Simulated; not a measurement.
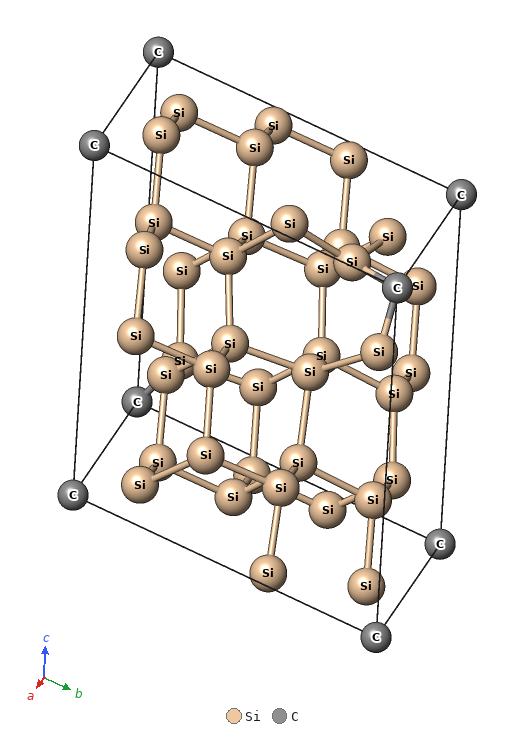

Drawn in the ball-and-stick manner and seen slightly off an axis. The parallelepiped is the simulation cell.

Notes on the structure:

The structure is one of Si$_{32}$C. Cell content 32 Si, 1 C; Z = 1. C is coordinated by three Si. The bonds build a three-dimensional framework.

Its origin is a structure listed in the Materials Project, repeated into a supercell with a point defect put in. The atoms were relaxed in a fixed cell with DFT PBEsol, scalar-relativistic, plane waves, PAW.

Cost: the PBEsol relaxation behind this (33 atoms in its input) needed 8.9 min of wall time on 4 threads of Intel Xeon 6975P-C (Granite Rapids), with a peak memory of 2.6 GiB. The host was shared, and the program was a development build.
